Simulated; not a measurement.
Single-point calculation, with input and output: Zr$_{16}$SiO$_{32}$ (part 1 of 2)

The run: single-point calculation of Zr$_{16}$SiO$_{32}$ (defect cell, 49 atoms in the cell). Method and program: DFT PBE, scalar-relativistic, plane waves, PAW, spin-polarised.

The structure derives from an entry of the Crystallography Open Database.

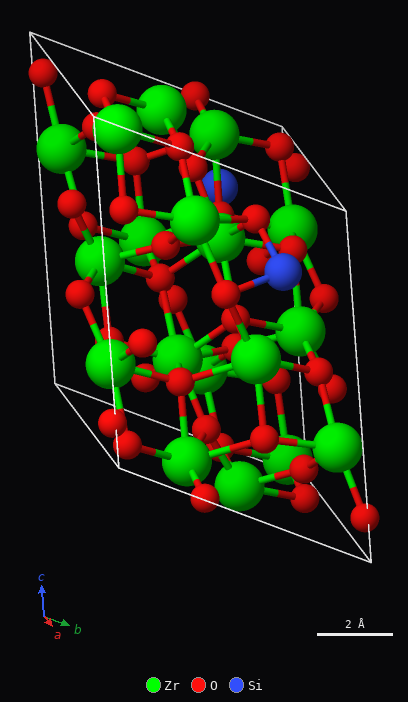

The structure (ball-and-stick view of the cell of the calculation, seen slightly off an axis).

## Summary

```csv
quantity,value
outcome,converged
electrons treated,388
free energy,−85815.1324 eV
Fermi energy,13.979 eV
gap on the k-point mesh,1.30 eV
net moment of the cell,0.00 μB
integrated absolute moment,0.00 μB
largest force (length of the vector),0.038 eV/Å
hardware,"4 threads of Intel Xeon @ 2.50GHz (Skylake/Cascade Lake), 32 GiB of memory available, shared host"
wall time,5.6 min (CPU time 22 min)
peak memory,3.8 GiB
```

## Notes

Warnings of the run: some starting moments were not kept.

## Input file
```yaml
crystal:
  lattice:
    - [4.300938, -5.2023, 5.255159]
    - [-4.300938, -5.2023, -5.255159]
    - [5.996462, 5.2023, -5.255159]
  atoms:
    - { symbol: Zr, position: [0.1467816732, 0.8913332664, 0.0583514888] }
    - { symbol: Zr, position: [0.117916283, 0.3758855194, 0.5343873438] }
    - { symbol: Zr, position: [0.6122184764, 0.3701454215, 0.0255764955] }
    - { symbol: Zr, position: [0.6160243169, 0.8696925659, 0.5306096747] }
    - { symbol: Zr, position: [0.5772819475, 0.5796579546, 0.7089779959] }
    - { symbol: Zr, position: [0.6019590711, 0.090644459, 0.2243563664] }
    - { symbol: Zr, position: [0.0869818294, 0.0747938344, 0.7090101813] }
    - { symbol: Zr, position: [0.0883367225, 0.5854726808, 0.2188920835] }
    - { symbol: Zr, position: [0.387929309, 0.1276025111, 0.475964389] }
    - { symbol: Zr, position: [0.3836300494, 0.631561022, 0.9699373673] }
    - { symbol: Zr, position: [0.8645181416, 0.6223157961, 0.4441477046] }
    - { symbol: Zr, position: [0.8826382857, 0.1212415987, 0.9683875243] }
    - { symbol: Zr, position: [0.9084989772, 0.403177324, 0.7909029712] }
    - { symbol: Zr, position: [0.9138856382, 0.9169712017, 0.2839405432] }
    - { symbol: Zr, position: [0.4092834865, 0.9166478196, 0.7832342804] }
    - { symbol: Zr, position: [0.4001173713, 0.4126409351, 0.2756748357] }
    - { symbol: O, position: [0.3723987932, 0.8962395148, 1.0035828091] }
    - { symbol: O, position: [0.3395790172, 0.3796717343, 0.4841032688] }
    - { symbol: O, position: [0.8416454586, 0.3786935638, 0.9779719371] }
    - { symbol: O, position: [0.8370684162, 0.8799802098, 0.4709352868] }
    - { symbol: O, position: [0.1558906622, 0.8649250673, 0.2809233461] }
    - { symbol: O, position: [0.1390084016, 0.3591591623, 0.7631487416] }
    - { symbol: O, position: [0.6424486412, 0.3593711423, 0.2557395915] }
    - { symbol: O, position: [0.6471679034, 0.855061483, 0.7659194459] }
    - { symbol: O, position: [0.1583548058, 0.1236635939, 0.5207142219] }
    - { symbol: O, position: [0.1559073342, 0.6180699617, 0.0224497871] }
    - { symbol: O, position: [0.6331989697, 0.6057072372, 0.4986493875] }
    - { symbol: O, position: [0.6593642137, 0.1218943399, 0.0163802901] }
    - { symbol: O, position: [0.3650557611, 0.1479960871, 0.2484903697] }
    - { symbol: O, position: [0.3440992589, 0.6395581756, 0.7329311069] }
    - { symbol: O, position: [0.8467566401, 0.6375908631, 0.2169720418] }
    - { symbol: O, position: [0.8544265888, 0.1299930697, 0.7342830525] }
    - { symbol: O, position: [0.8606326935, 0.6628195565, 0.853378793], spin: 0.2 }
    - { symbol: O, position: [0.8728184237, 0.1631777099, 0.3687245011] }
    - { symbol: O, position: [0.3645981674, 0.1581352646, 0.8610007086] }
    - { symbol: O, position: [0.3613040181, 0.6620431641, 0.3671732923] }
    - { symbol: O, position: [0.537456584, 0.4994300213, 0.8780730837] }
    - { symbol: O, position: [0.5457285693, -0.0005373702, 0.3850530745] }
    - { symbol: O, position: [0.0707685058, 0.0257420871, 0.9074543958], spin: 0.2 }
    - { symbol: O, position: [0.0354402855, 0.4971636934, 0.3814670282] }
    - { symbol: O, position: [0.6367285396, 0.3414990017, 0.6380910424] }
    - { symbol: O, position: [0.6390785326, 0.8380445809, 0.1356503766] }
    - { symbol: O, position: [0.1453927027, 0.8415775934, 0.6109060158], spin: 0.2 }
    - { symbol: O, position: [0.125607006, 0.3408703618, 0.1383333309] }
    - { symbol: O, position: [0.9419015999, 0.5002199044, 0.6148491996], spin: 0.2 }
    - { symbol: O, position: [0.9592933957, 0.9969628354, 0.1168755324] }
    - { symbol: O, position: [0.4741420864, 1.0095019348, 0.6274887385] }
    - { symbol: O, position: [0.4502514013, 0.4969243894, 0.1112871946] }
    - { symbol: Si, position: [-0.0144583128, 0.7297512528, 0.7506005866], spin: 0.2 }
magnetization:
  spin_polarized: true
basis:
  ecutwfc: 420
  fft_grid_basis: typed
kpoints:
  mp_grid: { grid: [2, 2, 2] }
hamiltonian:
  xc: pbe
  pseudopotentials: { kind: paw }
scf:
  occupations: { method: gaussian, width: 0.05 }
output:
  forces: true
  stress: false
  eigenvalues: true
  bader: true
  write_density: true
  volumetric_format: npy
  populations: true
```

Launched with:
```bash
dft run input.yaml --threads 4 --pin off --max-ram 10240MiB --backend cpu --events-out ev --progress --plain --runs-dir out
```

## The program's output
```
Engine: dft, x86_64-unknown-linux-gnu
Pseudopotentials: kind: paw
Pseudopotential: Zr, paw, valence charge 12, recommended cutoff 420 eV (normal), Zr.paw
Pseudopotential: O, paw, valence charge 6, recommended cutoff 420 eV (normal), O.paw
Pseudopotential: Si, paw, valence charge 4, recommended cutoff 420 eV (normal), Si.paw
Functional definition: PBE
  parameter kappa = 0.804
  parameter beta = 0.06672455060314922
  exchange = pbe_x(kappa = kappa, mu = beta*pi^2/3)
  correlation = pbe_c(beta = beta)
Crystal: 49 atoms, lattice volume = 563.039 Å³
Basis set: ecut = 420 eV, 11017 PW (Γ), exchange–correlation on 120×120×128 points (8 copies of the dense FFT grid, shifted against one another)
Bands: 244, of which v1, the nominal top of the filled ones, is band 194 counted from 1 (193 counted from 0)
Symmetry: 1 space group operations
Space group: P1 (ITA 1), of the structure as read, at distance tolerance 8.3e-5 Å
Magnetic group: BNS 1.1 (UNI 1), of the structure as read, at distance tolerance 8.3e-5 Å
k-points: 8
Non-local potential: Zr, projectors of the file, l = 0: 3, l = 1: 2, l = 2: 2, l = 3: 2
Non-local potential: O, projectors of the file, l = 0: 2, l = 1: 2, l = 2: 1
Non-local potential: Si, projectors of the file, l = 0: 2, l = 1: 2, l = 2: 2
PAW form: soft (Blöchl's): semilocal exchange-correlation on the pseudo side does not see the compensation charge
PAW one-centre angular grid: Zr, 590 points (default); XC on 64 Gauss nodes
PAW one-centre angular grid: O, 110 points (default); XC on 64 Gauss nodes
PAW one-centre angular grid: Si, 110 points (default); XC on 64 Gauss nodes
Initial density: superposition of atomic densities (chi_scale 0.1, normalization cell, long waves kept (reshape's long-wave potential 0.11 eV rms))
Starting moments: Σ|m| = 1 μB on 5 of 49 sites
Initial wavefunctions: pseudopotential atomic-orbital guess
Functional: x = pbe(κ = 0.804, μ = 0.2195149727645171), c = pbe(β = 0.06672455060314922)
SCF iter   1: F=—  HF=-85809.335444 eV  |F-HF|=—  |Δ(HF+E_count)|=         —  Δρ=3.16e-2 (↑3.16e-2 ↓2.96e-2)  dr2=2.39e1  dr2_m=1.17e-1  M=0.000 μB ∫|m|=0.144 μB  β_m=0.30  ethr=3.10e-3  ⟨swp⟩=5.9  Hψ=14548  notcnv=0  defer=199
Mixer restart at iter 1: flushing history
preconditioner: auto → Resta (q_TF=auto, 2.564 Å⁻¹)  ε∞=4.1  [insulator: Δε(μ)=1.224 eV  Ē_g=16.744 eV  σ=0.050 eV  W_gap=1.00  n_scr=160 (ndim 8)  ℏωp=29.5 eV  f_vac=0.000  D(μ)=0.00/eV (n_scr^D=0)  ε∞_Penn≈4.1]
spin=Collinear: Resta preconditioning applied to the charge; magnetization (m = ρ↑ − ρ↓) channel mixes plain (no charge-response kernel on spin).
SCF iter   2: F=—  HF=-85808.204726 eV  |F-HF|=—  |Δ(HF+E_count)|=    1.13e0  Δρ=2.07e-2 (↑2.04e-2 ↓2.07e-2)  dr2=9.69e0  dr2_m=6.25e-2  M=0.000 μB ∫|m|=0.109 μB  β_m=0.51  ethr=3.10e-3  ⟨swp⟩=2.0  Hψ=4629  notcnv=0  defer=699
SCF iter   3: F=—  HF=-85814.284667 eV  |F-HF|=—  |Δ(HF+E_count)|=    6.08e0  Δρ=8.22e-3 (↑7.98e-3 ↓8.22e-3)  dr2=1.66e0  dr2_m=6.70e-3  M=0.000 μB ∫|m|=0.045 μB  β_m=0.63  ethr=2.50e-3  ⟨swp⟩=2.0  Hψ=5573  notcnv=0  defer=699
SCF iter   4: F=—  HF=-85815.008213 eV  |F-HF|=—  |Δ(HF+E_count)|=   7.24e-1  Δρ=3.22e-3 (↑3.22e-3 ↓3.17e-3)  dr2=1.39e-1  dr2_m=4.40e-5  M=0.000 μB ∫|m|=0.007 μB  β_m=0.72  ethr=4.29e-4  ⟨swp⟩=2.5  Hψ=6706  notcnv=0  defer=688
SCF iter   5: F=—  HF=-85815.116657 eV  |F-HF|=—  |Δ(HF+E_count)|=   1.08e-1  Δρ=1.36e-3 (↑1.36e-3 ↓1.34e-3)  dr2=4.53e-2  dr2_m=5.33e-6  M=0.000 μB ∫|m|=0.003 μB  β_m=0.72  ethr=3.58e-5  ⟨swp⟩=2.0  Hψ=6096  notcnv=0  defer=688
SCF iter   6: F=—  HF=-85815.127457 eV  |F-HF|=—  |Δ(HF+E_count)|=   1.08e-2  Δρ=4.30e-4 (↑4.23e-4 ↓4.30e-4)  dr2=4.35e-3  dr2_m=2.04e-6  M=0.000 μB ∫|m|=0.001 μB  β_m=0.82  ethr=1.17e-5  ⟨swp⟩=2.0  Hψ=5692  notcnv=0  defer=688
SCF iter   7: F=—  HF=-85815.131991 eV  |F-HF|=—  |Δ(HF+E_count)|=   4.53e-3  Δρ=3.14e-4 (↑3.09e-4 ↓3.14e-4)  dr2=2.00e-3  dr2_m=2.98e-7  M=0.000 μB ∫|m|=0.000 μB  β_m=0.73  ethr=1.12e-6  ⟨swp⟩=2.0  Hψ=5956  notcnv=0  defer=688
SCF iter   8: F=—  HF=-85815.132314 eV  |F-HF|=—  |Δ(HF+E_count)|=   3.22e-4  Δρ=7.90e-5 (↑7.90e-5 ↓7.84e-5)  dr2=1.38e-4  dr2_m=4.96e-8  M=0.000 μB ∫|m|=0.000 μB  β_m=0.81  ethr=5.14e-7  ⟨swp⟩=2.0  Hψ=5984  notcnv=0  defer=688
SCF iter   9: F=—  HF=-85815.132402 eV  |F-HF|=—  |Δ(HF+E_count)|=   8.82e-5  Δρ=3.46e-5 (↑3.46e-5 ↓3.36e-5)  dr2=2.44e-5  dr2_m=3.88e-9  M=0.000 μB ∫|m|=0.000 μB  β_m=0.78  ethr=3.56e-8  ⟨swp⟩=2.0  Hψ=5984  notcnv=0  defer=688
SCF iter  10: F=—  HF=-85815.132414 eV  |F-HF|=—  |Δ(HF+E_count)|=   1.24e-5  Δρ=1.22e-5 (↑1.22e-5 ↓1.19e-5)  dr2=2.93e-6  dr2_m=4.98e-10  M=0.000 μB ∫|m|=0.000 μB  β_m=0.82  ethr=6.28e-9  ⟨swp⟩=2.0  Hψ=5984  notcnv=0  defer=688
SCF iter  11: F=—  HF=-85815.132417 eV  |F-HF|=—  |Δ(HF+E_count)|=   2.65e-6  Δρ=7.97e-6 (↑7.89e-6 ↓7.97e-6)  dr2=1.07e-6  dr2_m=5.25e-11  M=0.000 μB ∫|m|=0.000 μB  β_m=0.72  ethr=7.55e-10  ⟨swp⟩=2.0  Hψ=5984  notcnv=0  defer=688
SCF iter  12: F=—  HF=-85815.132417 eV  |F-HF|=—  |Δ(HF+E_count)|=   6.01e-8  Δρ=2.33e-6 (↑2.33e-6 ↓2.32e-6)  dr2=1.24e-7  dr2_m=2.74e-11  M=0.000 μB ∫|m|=0.000 μB  β_m=0.79  ethr=2.76e-10  ⟨swp⟩=2.0  Hψ=5984  notcnv=0  defer=688
SCF iter  13: F=-85815.132417 eV  HF=-85815.132417 eV  |F-HF|=2.19e-8  |Δ(HF+E_count)|=   7.63e-8  Δρ=1.38e-6 (↑1.38e-6 ↓1.38e-6)  dr2=3.99e-8  dr2_m=7.54e-13  M=0.000 μB ∫|m|=0.000 μB  ethr=2.58e-11  ⟨swp⟩=10.0  Hψ=18854  notcnv=0
SCF 1 converged in 13 iterations: F = -85815.132417 eV  dr2 = 3.99e-8
  greatest PAW one-centre occupation: 0.995 electrons in one spin orbital (limit 2), on the Zr atom at site 0 (counted from 0), in its partial waves of l = 0
```

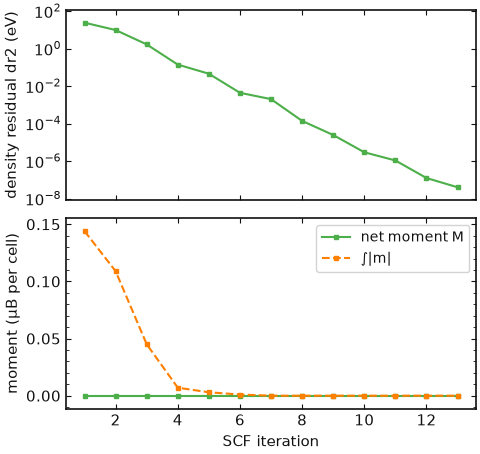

Convergence of the self-consistent field: density residual dr2 and magnetic moment against the SCF iteration. The residual falls at every step. The net moment stays at 0.0 μB per cell, and ∫|m| falls to zero.

```
WARN: the starting moments were not kept: the SCF closed with an absolute magnetisation of 1.7e-6 μB, where they sum to 1 μB in size (5 sites). That is at most 0.1 of that sum. Measured as dr2_m measures the in/out step, that magnetisation stands 2.0e-13 eV from none, at or under the dr2_threshold of 1.0e-7 eV: it is no larger than a step whose dr2_m would equal this threshold. The system may hold no moment; this SCF shows only that its start led to no more than that. To try another start: raise the starting moments (crystal.atoms[].spin, magnetization.per_species, magnetization.initial_magnetization, or on a non-collinear deck that types none of these the spinor_matrix: blocks that start its atoms; where the total moment is fixed, keep their sum and leave initial_magnetization as it is; typed ones take the place of any that the run laid by itself, positive ones on a crystal's lanthanoids without a Hubbard term where scf.initial_density.shell_occupations: [] is typed) or, if the notice of its spin-set hold's release reads "site moments contracting" or "site moments show no strong build", lengthen the hold (scf.mixing.spin_hold: { on: { confirm: 4 } }). Each may lead to a state that holds a moment. A second SCF, from the converged charge density, with the starting moments and any scf.initial_density.shell_occupations laid on it anew, would have followed, and was not run: the deck does not ask for one (magnetization.retry_lost_moments is false, the default). To let it run, set magnetization.retry_lost_moments: true and run the deck again, where that key's refused combinations let it; where memory then withholds it, that run's warning says so.
SCF converged after 13 iterations
Magnetization: 0.0000 μB (194.0000 up, 194.0000 down)
Absolute magnetization: 0.0000 μB (∫|ρ↑−ρ↓|, with the PAW one-centre terms)
Spin contamination: 0.0000 ħ² per cell (⟨S²⟩ above its minimum at these occupations)
Per-site moments (μB) at R_I (Å): [(7.696804155803883e-8, 0.8807566331236637), (1.1294551557723499e-9, 0.8335521942082199), (1.1052664683054478e-9, 0.8367858296477059), (9.57802088060062e-12, 0.8444368642431198), (7.673735745702837e-9, 0.8383841307764589), (-2.575153197161053e-9, 0.83589129199269), (2.2098715877243466e-8, 0.8536946238865772), (-1.4822286869319967e-11, 0.8419836681938669), (-1.0094241167364182e-9, 0.8404846862895867), (7.855227893718664e-10, 0.845521274742902), (5.698854264571807e-8, 0.8914425797151726), (8.17439099325647e-9, 0.8418080888283858), (8.799116146794177e-9, 0.8539668027251381), (5.275134063868277e-10, 0.8376268382578025), (1.3184448057504463e-8, 0.8418157753377635), (-2.3582987276861677e-9, 0.8421113165602583), (-2.3938274891256207e-8, 0.8498600074464895), (-2.602630332563768e-10, 0.8699227334139853), (-1.74273241184793e-9, 0.8686264285254923), (-1.5205044166950707e-8, 0.8859212253111092), (-1.9959175857829492e-10, 0.8809667352734173), (-3.5521790190749943e-9, 0.8965656419080381), (-7.64365665036185e-10, 0.8827974760987982), (-2.5980430666669622e-9, 0.8698629116199103), (-2.8516089617710353e-10, 0.885437819225316), (-3.071261413231416e-9, 0.8912089819985541), (-1.0553838989667665e-8, 0.8572853386005693), (2.137950406713872e-9, 0.8730952369957692), (-2.5404692065561895e-9, 0.8760557484828038), (-3.4603857567735973e-9, 0.8825622267227694), (-1.9714437627283727e-9, 0.8778977316904173), (-5.198664409230332e-9, 0.8697167292196983), (-9.137562958809324e-8, 0.7376127445856921), (2.946846565721169e-9, 0.8335521942082199), (-7.912794976852423e-9, 0.8367858296477059), (1.577851597389851e-9, 0.8419836681938669), (-2.271894624922068e-9, 0.8383841307764589), (-8.450623215783492e-10, 0.8477927028523674), (-1.270538094149583e-7, 0.8664053908689677), (-5.708094685776796e-9, 0.8468450277562489), (-5.205802764027022e-10, 0.8404846862895867), (4.6289682305041655e-9, 0.845521274742902), (-1.2852648113052107e-7, 0.8418157753377635), (1.4499610177843692e-9, 0.8418080888283858), (-9.679931327539355e-8, 0.7570640293494267), (-8.070406865531218e-9, 0.8376268382578025), (7.613101511714677e-10, 0.8435606292536374), (3.890877535482482e-9, 0.8421113165602583), (-1.8771016342396805e-8, 0.7376127445856921)]
Free energy (F): -85815.132417 eV
Harris-Foulkes:  -85815.132417 eV  (|F-HF|=2.19e-8)
Internal energy: -85815.132417 eV  (E = F + TS)
E sigma→0 (E₀):  -85815.132417 eV
Fermi energy:    13.979167 eV
--- Per-component energies (eV) ---
  E_band       = -1292.224099
  E_kinetic    = 11070.745648
  E_local      = -20002.132969  (includes V_loc(G=0)·N_el)
  E_nonlocal   = 2775.318800
  E_hartree    = 6724.764561
  E_xc         = -5051.654562
  E_vxc        = -6178.531835  (∫ρ·V_xc dr)
  E_paw        = -52818.956241  (= ΣΔE_a)
  E_vpaw       = -2407.238486  (= ΣTr[D̂ρ^β])
  E_aug_tail   = 0.079740  (compensation charges beyond the density's cutoff)
  E_ewald      = -28513.297392
  E_smearing   = -0.000000  (= −TS)
  E_closure    = 0.000000  (closes the sum)
  Σ components = -85815.132417   (vs F -85815.132417, Δ=0.00e0)
--- Forces (eV/Å), atoms counted from 1 ---
  atom   1  Zr    -0.00419035     0.00882876     0.00299094
  atom   2  Zr     0.00472579    -0.00211661    -0.01329281
  atom   3  Zr    -0.00869381     0.00185553     0.00256635
  atom   4  Zr     0.00616011     0.00126090     0.00309515
  atom   5  Zr     0.00541391     0.02300846    -0.00496421
  atom   6  Zr     0.00022801    -0.00950236    -0.00295051
  atom   7  Zr     0.01499040     0.02293851    -0.00408042
  atom   8  Zr     0.00050219     0.00269379     0.00625012
  atom   9  Zr    -0.00232094     0.00176592    -0.00063484
  atom  10  Zr    -0.00457083    -0.00217391     0.01204566
  atom  11  Zr    -0.01079157    -0.00982519     0.02214154
  atom  12  Zr     0.00221394    -0.01202909    -0.01918472
  atom  13  Zr     0.00989702     0.00341656    -0.00301410
  atom  14  Zr    -0.00149379    -0.00967734     0.00406281
  atom  15  Zr    -0.00774982     0.00080910    -0.00617116
  atom  16  Zr    -0.00034348     0.00014126     0.00642029
  atom  17  O     -0.01207983     0.02372782     0.00588497
  atom  18  O     -0.00621464     0.00297581     0.00274617
  atom  19  O     -0.00240297    -0.00904817     0.00544023
  atom  20  O      0.00363825    -0.00507395     0.00435266
  atom  21  O      0.00889140     0.00974224    -0.00631181
  atom  22  O     -0.00164791    -0.00401283    -0.00447520
  atom  23  O      0.00080342     0.00526042    -0.00817185
  atom  24  O      0.01057176    -0.00388060     0.00336028
  atom  25  O     -0.00951418    -0.00305103    -0.00019242
  atom  26  O      0.01590865    -0.00679054     0.00205218
  atom  27  O     -0.01322699     0.00349477     0.00170987
  atom  28  O      0.00279934     0.00069868     0.00058473
  atom  29  O     -0.00251899    -0.00699037    -0.00257049
  atom  30  O      0.00934777    -0.00532426     0.01016471
  atom  31  O      0.00779298     0.00786492    -0.00635107
  atom  32  O      0.00731360     0.00165483    -0.01278645
  atom  33  O     -0.01033748    -0.03559355    -0.00771609
  atom  34  O     -0.00139139    -0.00281581     0.00450371
  atom  35  O      0.00554854     0.00242024     0.00377802
  atom  36  O     -0.00405701     0.00372435    -0.00153411
  atom  37  O     -0.00287872    -0.01552884    -0.00123634
  atom  38  O      0.00422026     0.00462427     0.00786762
  atom  39  O     -0.00169395    -0.00272298    -0.02146571
  atom  40  O     -0.01216953    -0.00239680     0.00516472
  atom  41  O      0.00698142    -0.00047849     0.00084738
  atom  42  O     -0.00367419    -0.00010247     0.00435210
  atom  43  O     -0.01317852     0.00728766     0.01376430
  atom  44  O      0.00561410     0.00533067    -0.00522348
  atom  45  O     -0.01796858    -0.02013574    -0.00763137
  atom  46  O     -0.00461474     0.00212033    -0.01597521
  atom  47  O     -0.00257703     0.00066770     0.00305100
  atom  48  O      0.00190632     0.00382035    -0.00258793
  atom  49  Si     0.02682373     0.01714069     0.01932324
  max |Σ_I F_I| component: 8.34e-6 eV/Å
--- Band table (eV; the first three rows and the last of 16) ---
```
